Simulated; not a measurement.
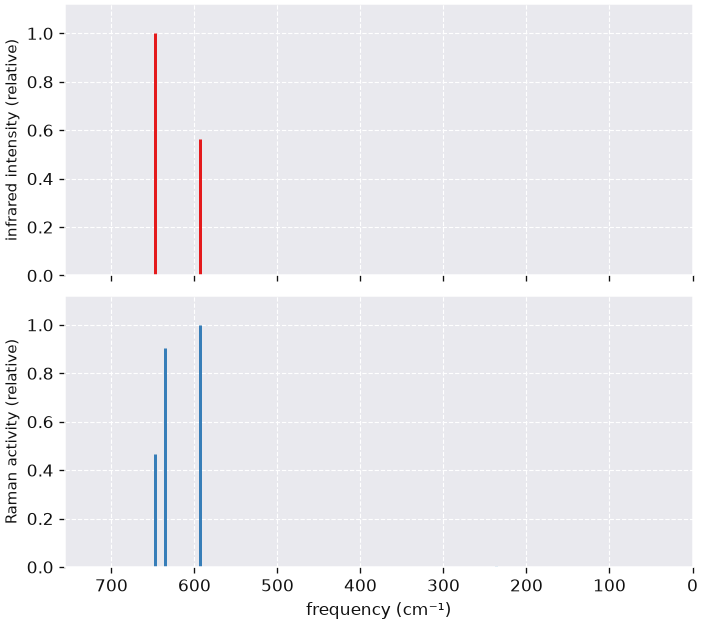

How it was computed, with an electronic-structure code: static Raman activity and infrared intensity of zone-centre phonons of an insulator with atoms at rest in the given cell, summed over the level, zero field, imaginary frequencies are negative; plane waves with PAW datasets. Level: PBE, no spin polarisation.

```json
{"setting": "wave cutoff", "value": "420 eV"}
{"setting": "k mesh", "value": "12×12×6"}
{"setting": "occupations", "value": "fixed"}
{"setting": "pressure", "value": "0 GPa"}
```

The given structure:
```xyz
4
Lattice="3.1302 0.0000 0.0000 -1.5651 2.7109 0.0000 0.0000 0.0000 5.0180" Properties=species:S:1:pos:R:3 pbc="T T T"
Al    0.0000    1.8072   -0.0039
Al    1.5651    0.9036    2.5051
N     0.0000    1.8072    1.9107
N     1.5651    0.9036    4.4197
```

Figure. Infrared and Raman spectrum of the zone-centre phonons for AlN, space group P6_3mc (No. 186). Each panel is scaled to its strongest line. These are zero-field (TO) frequencies; inactive modes don't show.

The strongest infrared line is at 647.8 cm⁻¹, followed by 593.6 (57 % of it). The strongest Raman line is at 593.6 cm⁻¹, followed by 635.0 (90 % of it) and 647.8 (47 % of it). Two levels are active in both spectra, which rules out an inversion centre.

The PBE phonon run behind this took 5 min (wall time) on one thread of Arm Neoverse V2, with a peak memory of 1.1 GiB. Launch command: `dft run input.yaml --threads 1 --pin off --max-ram 3072MiB --backend cpu --events-out ev --progress --plain --runs-dir out`. The host was shared, and the program was a development build.
